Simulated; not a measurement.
# TiCo3 (Pm-3m): reference runs

Reference runs on TiCo3: the cell as given and a disturbed copy.

Everything below comes from runs of the program. Logs are shortened: lines on timing, memory, paths and dates and some standing lists are left out, and cuts for length are marked.

**1. The crystal as given**

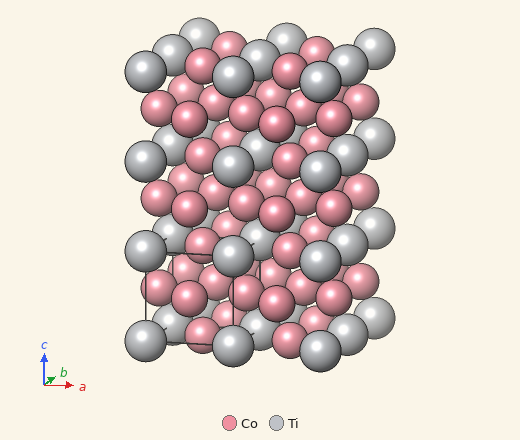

The structure, seen slightly off an axis (cobalt pink, titanium light grey).

**2. Single point, PBEsol, collinear spin, ferromagnetic start**

File input.yaml:

```yaml
crystal:
  lattice:
    - [3.571, 0.0, 0.0]
    - [0.0, 3.571, 0.0]
    - [0.0, 0.0, 3.571]
  atoms:
    - { symbol: Co, position: [0.5, 0.5, 0.0], spin: 2.0 }
    - { symbol: Co, position: [0.5, 0.0, 0.5], spin: 2.0 }
    - { symbol: Co, position: [0.0, 0.5, 0.5], spin: 2.0 }
    - { symbol: Ti, position: [0.0, 0.0, 0.0], spin: 1.0 }
kpoints:
  mp_grid: { grid: [8, 8, 8] }
scf:
  occupations: { method: fermi_dirac, width: 0.05 }
hamiltonian:
  xc: pbesol
  pseudopotentials: { kind: all_electron, lapw: { basis_error: 0.001 } }
magnetization:
  spin_polarized: true
output:
  forces: true
  stress: true
  eigenvalues: true
  populations: true
```

Potentials or basis: all-electron LAPW, scalar-relativistic.

On the command line:

```
$ dft run input.yaml --threads 4 --pin off --max-ram 12288MiB --backend cpu --events-out ev --progress --plain --runs-dir out
```

Standard output:

```text
Warning: RAYON_NUM_THREADS=4 ignored (pool sized by the plan → 4); use --threads N
Co: projections on atomic orbitals take those of the free atom 1s2 2s2 2p6 3s2 3p6 3d7 4s2, of charge +0.00 (hamiltonian.pseudopotentials.projection_atoms)
Ti: projections on atomic orbitals take those of the free atom 1s2 2s2 2p6 3s2 3p6 3d2 4s2, of charge +0.00 (hamiltonian.pseudopotentials.projection_atoms)
LAPW: plane waves up to 8.845 Å⁻¹, error target 1.0e-3 eV per atom; small_component_spin mean_spin; Ti in spheres of 1.263 Å, 12 of its electrons in bands, Dirac shells []; Co in spheres of 1.263 Å, 17 of its electrons in bands, Dirac shells [] (how accurate: hamiltonian.pseudopotentials.lapw.basis_error, Limitations)
Engine: dft, x86_64-unknown-linux-gnu
Pseudopotentials: kind: all_electron
Pseudopotential: Co, LAPW, valence charge 17, lapw/all_electron/scalar/gaussian/Co, Koelling and Harmon's equation, gaussian nucleus
Pseudopotential: Ti, LAPW, valence charge 12, lapw/all_electron/scalar/gaussian/Ti, Koelling and Harmon's equation, gaussian nucleus
Functional definition: PBEsol
  exchange = pbesol_x
  correlation = pbesol_c
Crystal: 4 atoms, lattice volume = 45.538 Å³
Basis set: ecut = 298.06723438993504 eV, 515 PW (Γ), exchange–correlation at level 2
Bands: 42, of which v1, the nominal top of the filled ones, is band 32 counted from 1 (31 counted from 0)
Symmetry: 48 space group operations
Space group: Pm-3m (ITA 221), of the structure as read, at distance tolerance 3.6e-5 Å
Magnetic group: BNS 221.92 (UNI 1594), of the structure as read, at distance tolerance 3.6e-5 Å
k-points: 35 of 512
Non-local potential: Co, projectors of the file, none
Non-local potential: Ti, projectors of the file, none
Initial density: superposition of atomic densities (chi_scale 0.1, normalization cell)
Starting moments: Σ|m| = 7 μB on 4 of 4 sites
Initial wavefunctions: plane waves of lowest kinetic energy (no species holds an atomic orbital)
Functional: x = pbesol(κ = 0.804, μ = 0.12345679012345678), c = pbesol(β = 0.046)
iter 1 solved again at ethr=9.62e-4 eV; its pass at ethr=1.00e-1 eV (dr2=6.06e-1 eV) is discarded
SCF iter   1: F=—  HF=-136862.205887 eV  |F-HF|=—  |Δ(HF+E_count)|=         —  Δρ=5.33e-2 (↑5.33e-2 ↓4.98e-2)  dr2=6.06e-1  dr2_m=1.01e0  M=2.835 μB ∫|m|=3.387 μB  β_m=0.30  ethr=9.62e-4  ⟨swp⟩=2.0  Hψ=20964  notcnv=0
Mixer restart at iter 1: flushing history
preconditioner: auto → Kerker (q_TF=auto, 2.880 Å⁻¹)  [metal: Δε(μ)=0.014 eV  Ē_g=11.102 eV  σ=0.050 eV  W_gap=0.07  n_scr=18 (ndim 8)  ℏωp=33.5 eV  f_vac=0.000  D(μ)=4.60/eV (n_scr^D=56)]
spin=Collinear: Kerker preconditioning applied to the charge; magnetization (m = ρ↑ − ρ↓) channel mixes plain (no charge-response kernel on spin).
SCF iter   2: F=—  HF=-136861.999250 eV  |F-HF|=—  |Δ(HF+E_count)|=   2.07e-1  Δρ=3.77e-2 (↑3.77e-2 ↓3.55e-2)  dr2=1.92e-1  dr2_m=5.26e-1  M=2.750 μB ∫|m|=3.473 μB  β_m=0.62  ethr=9.62e-4  ⟨swp⟩=2.0  Hψ=9000  notcnv=0
SCF iter   3: F=—  HF=-136862.052013 eV  |F-HF|=—  |Δ(HF+E_count)|=   5.28e-2  Δρ=7.45e-3 (↑6.74e-3 ↓7.45e-3)  dr2=1.18e-1  dr2_m=5.63e-3  M=2.528 μB ∫|m|=3.486 μB  β_m=0.56  ethr=3.05e-4  ⟨swp⟩=2.0  Hψ=8984  notcnv=0
iter 4 solved again at ethr=1.17e-5 eV; its pass at ethr=1.88e-4 eV (dr2=7.39e-3 eV) is discarded
SCF iter   4: F=—  HF=-136862.010405 eV  |F-HF|=—  |Δ(HF+E_count)|=         —  Δρ=1.87e-3 (↑1.87e-3 ↓1.56e-3)  dr2=7.38e-3  dr2_m=9.12e-5  M=2.501 μB ∫|m|=3.549 μB  β_m=0.78  ethr=1.17e-5  ⟨swp⟩=2.0  Hψ=14794  notcnv=0
the basis was enlarged: its passes take 1.4 MiB over the memory plan, 4 of 4 planned eigensolver slots
SCF iter   5: F=—  HF=-136862.015194 eV  |F-HF|=—  |Δ(HF+E_count)|=   4.79e-3  Δρ=1.81e-3 (↑1.81e-3 ↓1.30e-3)  dr2=8.27e-3  dr2_m=4.55e-5  M=2.512 μB ∫|m|=3.574 μB  β_m=0.62  ethr=1.17e-5  ⟨swp⟩=2.0  Hψ=8343  notcnv=0
SCF iter   6: F=—  HF=-136862.012099 eV  |F-HF|=—  |Δ(HF+E_count)|=   3.09e-3  Δρ=8.98e-4 (↑8.98e-4 ↓7.10e-4)  dr2=1.98e-3  dr2_m=1.08e-5  M=2.502 μB ∫|m|=3.570 μB  β_m=0.81  ethr=1.17e-5  ⟨swp⟩=2.0  Hψ=8343  notcnv=0
SCF iter   7: F=—  HF=-136862.012146 eV  |F-HF|=—  |Δ(HF+E_count)|=   4.63e-5  Δρ=3.36e-4 (↑3.36e-4 ↓1.98e-4)  dr2=2.12e-4  dr2_m=6.26e-6  M=2.507 μB ∫|m|=3.587 μB  β_m=0.90  ethr=3.14e-6  ⟨swp⟩=2.0  Hψ=8343  notcnv=0
SCF iter   8: F=—  HF=-136862.012135 eV  |F-HF|=—  |Δ(HF+E_count)|=   1.06e-5  Δρ=5.43e-5 (↑5.43e-5 ↓2.49e-5)  dr2=2.71e-6  dr2_m=3.93e-7  M=2.509 μB ∫|m|=3.595 μB  β_m=0.95  ethr=3.36e-7  ⟨swp⟩=2.0  Hψ=8343  notcnv=0
SCF iter   9: F=—  HF=-136862.012133 eV  |F-HF|=—  |Δ(HF+E_count)|=   2.28e-6  Δρ=1.05e-5 (↑1.05e-5 ↓5.27e-6)  dr2=1.83e-7  dr2_m=9.37e-9  M=2.510 μB ∫|m|=3.597 μB  β_m=0.94  ethr=4.30e-9  ⟨swp⟩=2.0  Hψ=8343  notcnv=0
SCF iter  10: F=—  HF=-136862.012133 eV  |F-HF|=—  |Δ(HF+E_count)|=   2.48e-8  Δρ=3.98e-6 (↑3.98e-6 ↓2.85e-6)  dr2=9.61e-9  dr2_m=3.09e-9  M=2.510 μB ∫|m|=3.597 μB  β_m=0.97  ethr=2.91e-10  ⟨swp⟩=2.0  Hψ=8344  notcnv=0
SCF iter  11: F=—  HF=-136862.012133 eV  |F-HF|=—  |Δ(HF+E_count)|=  6.11e-10  Δρ=2.41e-6 (↑1.12e-6 ↓2.41e-6)  dr2=8.24e-9  dr2_m=4.68e-10  M=2.510 μB ∫|m|=3.597 μB  β_m=0.98  ethr=1.53e-11  ⟨swp⟩=2.6  Hψ=8436  notcnv=0
SCF iter  12: F=-136862.012133 eV  HF=-136862.012133 eV  |F-HF|=8.00e-9  |Δ(HF+E_count)|=  6.98e-10  Δρ=1.26e-6 (↑8.57e-7 ↓1.26e-6)  dr2=4.44e-9  dr2_m=3.29e-11  M=2.510 μB ∫|m|=3.597 μB  ethr=1.31e-11  ⟨swp⟩=2.0  Hψ=8343  notcnv=0
SCF 1 converged in 12 iterations: F = -136862.012133 eV  dr2 = 4.44e-9
SCF converged after 12 iterations
Magnetization: 2.5099 μB (32.7549 up, 30.2451 down)
Absolute magnetization: 3.5972 μB (∫|ρ↑−ρ↓|)
Spin contamination: 0.1308 ħ² per cell (⟨S²⟩ above its minimum at these occupations)
Per-site moments (μB) at R_I (Å): [(1.0036210284347984, 1.2625391389952743), (1.0036210284347984, 1.2625391389952743), (1.0036210284347984, 1.2625391389952743), (-0.3671312750504665, 1.2625391389952743)]
Free energy (F): -136862.012133 eV
Harris-Foulkes:  -136862.012133 eV  (|F-HF|=8.00e-9)
Internal energy: -136861.969977 eV  (E = F + TS)
E sigma→0 (E₀):  -136861.991055 eV
Entropy (-TS):   -0.042155 eV (-10.539 meV/atom)
Fermi energy:    18.691945 eV
--- Per-component energies (eV) ---
  E_band       = -806.998140
  E_kinetic    = 138757.394831
  E_xc         = -5895.218518
  E_electrostatic = -269724.146290  (all electrons and nuclei)
  E_smearing   = -0.042155  (= −TS)
  E_closure    = 0.000000  (closes the sum)
  E_atoms      = -136826.673092  (free atoms, spherical and without spin; not in F)
  Σ components = -136862.012133   (vs F -136862.012133, Δ=0.00e0)
  Basis errors (estimates in eV, not in F): energy 1.9e-4 per atom: plane waves 1.5e-4 (1.1e-4 summed), levels above the bands 2.7e-74, relativity 7.4e-9, radial functions 4.7e-5, core shells 1.3e-6; eigenvalues (radial functions only) 9.9e-7; not estimated: angular momenta, meshes, grids; target (lapw.basis_error) 1.0e-3; muffin-tin radii Ti 1.263 Å, Co 1.263 Å
--- Forces (eV/Å), atoms counted from 1 ---
  atom   1  Co    -0.00000000    -0.00000000     0.00000000
  atom   2  Co     0.00000000    -0.00000000     0.00000000
  atom   3  Co     0.00000000     0.00000000     0.00000000
  atom   4  Ti     0.00000000    -0.00000000     0.00000000
  max |Σ_I F_I| component: 2.89e-30 eV/Å
--- Stress (GPa, compression-positive) ---
       -3.870106       0.000000       0.000000
        0.000000      -3.870106       0.000000
        0.000000       0.000000      -3.870106
  P = ⅓ Tr σ = -3.8701 GPa (-38.701 kbar)
--- Band table (eV; the first three rows and the last of 70) ---
  k-point 0 ↑: bands = ["-76.3742", "-76.3285", "-76.3285", "-39.8991", "-39.8991", "-39.8991", "-39.7033", "-39.7033", "-39.7033", "-39.6798", "-39.6798", "-39.6798", "-37.3453", "-13.7272", "-13.7272", "-13.7272", "10.4826", "14.0178", "14.0178", "14.2773", "14.8219", "14.8219", "14.8219", "16.9936", "16.9936", "16.9936", "17.9028", "17.9028", "18.4367", "18.7521", "18.7521", "18.7521", "20.9816", "20.9816", "21.8249", "21.8249", "21.8249", "22.1562", "22.1562", "22.1562", "29.9235", "30.0882"]
  k-point 1 ↑: bands = ["-76.3727", "-76.3300", "-76.3285", "-39.8958", "-39.8958", "-39.8936", "-39.7045", "-39.7045", "-39.7036", "-39.6874", "-39.6818", "-39.6818", "-37.3429", "-13.7375", "-13.7278", "-13.7278", "10.6931", "14.0970", "14.1476", "14.3620", "14.8912", "14.9082", "14.9082", "16.9127", "17.0472", "17.0472", "17.8217", "17.9139", "18.3576", "18.4426", "18.4426", "18.7523", "20.3186", "20.8944", "21.1520", "21.1520", "21.7003", "22.1408", "23.1361", "23.1361", "29.9049", "29.9992"]
  k-point 2 ↑: bands = ["-76.3684", "-76.3343", "-76.3284", "-39.8874", "-39.8874", "-39.8786", "-39.7087", "-39.7087", "-39.7078", "-39.7044", "-39.6860", "-39.6860", "-37.3372", "-13.7622", "-13.7291", "-13.7291", "11.3014", "14.2176", "14.5021", "14.6140", "15.0872", "15.1653", "15.1653", "16.6882", "17.1647", "17.1647", "17.5980", "17.7780", "17.7780", "17.9212", "18.1411", "18.7528", "18.8745", "20.5114", "20.5114", "20.6810", "21.5027", "22.1046", "24.5435", "24.5435", "29.6762", "29.7373"]
  k-point 34 ↓: bands = ["-75.1316", "-75.1316", "-75.1316", "-38.7227", "-38.6844", "-38.6844", "-38.6844", "-38.5113", "-38.5113", "-38.5113", "-38.4703", "-38.4703", "-37.6496", "-14.0861", "-14.0861", "-14.0861", "14.3882", "14.3882", "14.3882", "15.2237", "17.4855", "17.4855", "17.4855", "17.7966", "17.7966", "17.7966", "17.9292", "17.9292", "18.4643", "19.2799", "19.2799", "19.2799", "19.6825", "19.6825", "19.6825", "21.0759", "21.0759", "21.0759", "21.7525", "21.7525", "27.0600", "27.0600"]
--- Löwdin populations: 4 sites ---
  site symbol       q [e]    m [muB]
     0     Co     26.7690     1.0217
     1     Co     26.7690     1.0217
     2     Co     26.7690     1.0217
     3     Ti     21.9706    -0.4427
  spilling = 0.007012 (of n_electrons = 103.000000)
```

Run time: 12 s. Hardware: 4 threads of Intel Xeon 6975P-C (Granite Rapids), shared host; peak memory 0.79 GiB.

What came out:

* Free energy: -136862.0121 eV
* Pressure: -3.9 GPa
* Band gap on the k mesh: none (metal or under the smearing width)
* Net moment: 2.51 μB per cell
* Absolute moment: 3.60 μB per cell
* Site moments: Co +1.00; Ti -0.37 μB

Caveat: the starting moments weren't kept.

**3. Equation of state, PBEsol, collinear spin, ferromagnetic start**

Potentials or basis: all-electron LAPW, scalar-relativistic.

No new run: the results of the series are fitted here.

What came out:

| Quantity | Value |
| --- | --- |
| Equilibrium volume | 10.99 Å³/atom |
| Bulk modulus | 165 GPa |
| Pressure derivative of the bulk modulus | 3.9 |

Energy against volume, from the lowest point:
```csv
volume (Å³/atom),energy (meV/atom)
10.701,5.07
10.929,0.00
11.157,1.97
11.384,8.70
11.612,16.83
11.840,29.97
12.067,47.70
```

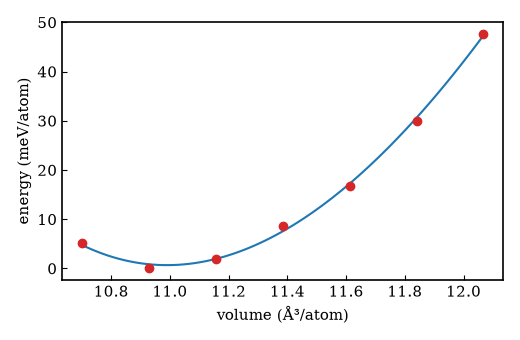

E(V) and its fit.

Caveat: the fit is doubtful: noisy points or a state that changes with volume; the starting moments weren't kept.

**4. Single point, PBEsol, collinear spin, ferromagnetic start (atoms moved at random, drawn with an rms of 0.05 Å)**

File input.yaml:

```yaml
crystal:
  lattice:
    - [3.571, 0.0, 0.0]
    - [0.0, 3.571, 0.0]
    - [0.0, 0.0, 3.571]
  atoms:
    - { symbol: Co, position: [0.493418, 0.504176, -0.002378], spin: 2.0 }
    - { symbol: Co, position: [0.504561, -0.005065, 0.502566], spin: 2.0 }
    - { symbol: Co, position: [-0.013529, 0.504512, 0.504203], spin: 2.0 }
    - { symbol: Ti, position: [-0.009654, 0.009258, -0.01124], spin: 1.0 }
kpoints:
  mp_grid: { grid: [8, 8, 8] }
scf:
  occupations: { method: fermi_dirac, width: 0.05 }
hamiltonian:
  xc: pbesol
  pseudopotentials: { kind: all_electron, lapw: { basis_error: 0.001 } }
magnetization:
  spin_polarized: true
output:
  forces: true
  stress: true
  eigenvalues: true
  populations: true
```

Potentials or basis: all-electron LAPW, scalar-relativistic.

On the command line:

```
$ dft run input.yaml --threads 4 --pin off --max-ram 12288MiB --backend cpu --events-out ev --progress --plain --runs-dir out
```

Standard output:

```text
Warning: RAYON_NUM_THREADS=4 ignored (pool sized by the plan → 4); use --threads N
Co: projections on atomic orbitals take those of the free atom 1s2 2s2 2p6 3s2 3p6 3d7 4s2, of charge +0.00 (hamiltonian.pseudopotentials.projection_atoms)
Ti: projections on atomic orbitals take those of the free atom 1s2 2s2 2p6 3s2 3p6 3d2 4s2, of charge +0.00 (hamiltonian.pseudopotentials.projection_atoms)
LAPW: plane waves up to 9.139 Å⁻¹, error target 1.0e-3 eV per atom; small_component_spin mean_spin; Ti in spheres of 1.227 Å, 18 of its electrons in bands, Dirac shells []; Co in spheres of 1.228 Å, 17 of its electrons in bands, Dirac shells [] (how accurate: hamiltonian.pseudopotentials.lapw.basis_error, Limitations)
Engine: dft, x86_64-unknown-linux-gnu
Pseudopotentials: kind: all_electron
Pseudopotential: Co, LAPW, valence charge 17, lapw/all_electron/scalar/gaussian/Co, Koelling and Harmon's equation, gaussian nucleus
[... 82 lines left out ...]
  P = ⅓ Tr σ = -3.4660 GPa (-34.660 kbar)
--- Band table (eV; the first three rows and the last of 520) ---
  k-point 0 ↑: bands = ["-418.8837", "-418.8835", "-418.8833", "-76.3722", "-76.3264", "-76.3247", "-39.9007", "-39.8968", "-39.8952", "-39.7030", "-39.7011", "-39.6995", "-39.6785", "-39.6775", "-39.6750", "-37.3416", "-13.7266", "-13.7251", "-13.7240", "10.4845", "14.0164", "14.0206", "14.2762", "14.8126", "14.8225", "14.8277", "16.9867", "16.9924", "17.0042", "17.8982", "17.9013", "18.4374", "18.7472", "18.7512", "18.7551", "20.9280", "20.9660", "21.8328", "21.8430", "21.8885", "22.1530", "22.1578", "22.1614", "29.9072", "30.0506", "30.0748"]
  k-point 1 ↑: bands = ["-418.8837", "-418.8835", "-418.8833", "-76.3707", "-76.3265", "-76.3261", "-39.8981", "-39.8936", "-39.8893", "-39.7042", "-39.7026", "-39.6993", "-39.6851", "-39.6804", "-39.6774", "-37.3393", "-13.7360", "-13.7257", "-13.7253", "10.6949", "14.0950", "14.1498", "14.3605", "14.8817", "14.9086", "14.9135", "16.9119", "17.0416", "17.0558", "17.8181", "17.9071", "18.3544", "18.4439", "18.4505", "18.7493", "20.2942", "20.8745", "21.1620", "21.1737", "21.7311", "22.1396", "23.1380", "23.1442", "29.8915", "29.9600", "30.9848"]
  k-point 2 ↑: bands = ["-418.8837", "-418.8835", "-418.8833", "-76.3665", "-76.3303", "-76.3263", "-39.8905", "-39.8854", "-39.8735", "-39.7108", "-39.7070", "-39.7019", "-39.6995", "-39.6854", "-39.6820", "-37.3335", "-13.7606", "-13.7270", "-13.7266", "11.3031", "14.2151", "14.5024", "14.6112", "15.0773", "15.1634", "15.1698", "16.6890", "17.1594", "17.1702", "17.5778", "17.7621", "17.7913", "17.9399", "18.1428", "18.7473", "18.8715", "20.5055", "20.5209", "20.6967", "21.5227", "22.1057", "24.5418", "24.5479", "29.6607", "29.6929", "31.2587"]
  k-point 259 ↓: bands = ["-418.9610", "-418.9608", "-418.9605", "-75.1371", "-75.1359", "-75.1321", "-38.7285", "-38.6932", "-38.6877", "-38.6867", "-38.5159", "-38.5135", "-38.5130", "-38.4739", "-38.4730", "-37.6418", "-14.0819", "-14.0808", "-14.0797", "14.3826", "14.3888", "14.3920", "15.2220", "17.4679", "17.4821", "17.4863", "17.7760", "17.7941", "17.8006", "17.9198", "17.9303", "18.4630", "19.2684", "19.2756", "19.2884", "19.6786", "19.6853", "19.7009", "21.0732", "21.0754", "21.0921", "21.7482", "21.7572", "27.0373", "27.0544", "27.0553"]
--- Löwdin populations: 4 sites ---
  site symbol       q [e]    m [muB]
     0     Co     26.7699     1.0175
     1     Co     26.7694     1.0157
     2     Co     26.7694     1.0169
     3     Ti     21.9708    -0.4377
  spilling = 0.006994 (of n_electrons = 103.000000)
```

populations.tsv:

```text
# site	symbol	l	j	q_up	q_dn
# orbitals = lowdin
# n_electrons = 103.000000
# spilling = 0.006994
# projection_atom_Co: 1s2 2s2 2p6 3s2 3p6 3d7 4s2
# projection_atom_Ti: 1s2 2s2 2p6 3s2 3p6 3d2 4s2
0	Co	0_1S	-	0.999991	0.999991
0	Co	0_2S	-	0.999527	0.999540
0	Co	0_3S	-	0.988923	0.989335
0	Co	0_4S	-	0.449045	0.464910
0	Co	1_2P	-	2.999994	2.999996
0	Co	1_3P	-	2.998170	2.998212
0	Co	2_3D	-	4.458078	3.424216
1	Co	0_1S	-	0.999991	0.999991
1	Co	0_2S	-	0.999524	0.999538
1	Co	0_3S	-	0.988873	0.989285
1	Co	0_4S	-	0.448928	0.464865
1	Co	1_2P	-	2.999994	2.999996
1	Co	1_3P	-	2.998155	2.998197
1	Co	2_3D	-	4.457082	3.425015
2	Co	0_1S	-	0.999991	0.999991
2	Co	0_2S	-	0.999525	0.999538
2	Co	0_3S	-	0.988877	0.989289
2	Co	0_4S	-	0.449034	0.464908
2	Co	1_2P	-	2.999994	2.999996
2	Co	1_3P	-	2.998158	2.998200
2	Co	2_3D	-	4.457584	3.424363
3	Ti	0_1S	-	0.999989	0.999988
3	Ti	0_2S	-	0.999338	0.999322
3	Ti	0_3S	-	0.982595	0.982143
3	Ti	0_4S	-	0.474285	0.471548
3	Ti	1_2P	-	2.999990	2.999990
3	Ti	1_3P	-	2.995664	2.996161
3	Ti	2_3D	-	1.314690	1.755105
```

Wall time 4.7 min (4 threads of Intel Xeon 6975P-C (Granite Rapids), shared host); peak memory 5.7 GiB.

What came out:

```
Free energy            : -136861.9787 eV
Pressure               : -3.5 GPa
Largest force          : 0.591 eV/Å
Band gap on the k mesh : none (metal or under the smearing width)
Net moment             : 2.50 μB per cell
Absolute moment        : 3.58 μB per cell
Site moments           : Co +1.00; Ti -0.35 μB
```

Forces in eV/Å, atoms in the order of the input:
```
Co  -0.107 -0.026  0.150
Co  -0.476  0.207 -0.283
Co   0.294 -0.039 -0.336
Ti   0.289 -0.142  0.469
```

Stress tensor (GPa, compression positive):
```
-3.48 -0.16  0.09
-0.16 -3.42 -0.07
 0.09 -0.07 -3.49
```

Caveat: the starting moments weren't kept.

**5. Overview**

```csv
task,cell,cutoff (eV),gap on the mesh (eV),pressure (GPa),moment (μB)
single point,as given,298,none,-3.9,2.51
equation of state,as given,-,-,-,-
single point,"atoms moved at random, drawn with an rms of 0.05 Å",318,none,-3.5,2.50
```

Alike in all rows: level PBEsol; potentials or basis all-electron LAPW, scalar-relativistic; spin collinear, ferromagnetic start; k mesh 8 × 8 × 8; smearing fermi-dirac 0.05 eV; basis error allowed 0.001 eV/atom.

Caveats: the starting moments weren't kept; the fit is doubtful: noisy points or a state that changes with volume (some runs).

Compare energies only between runs with the same functional and basis.
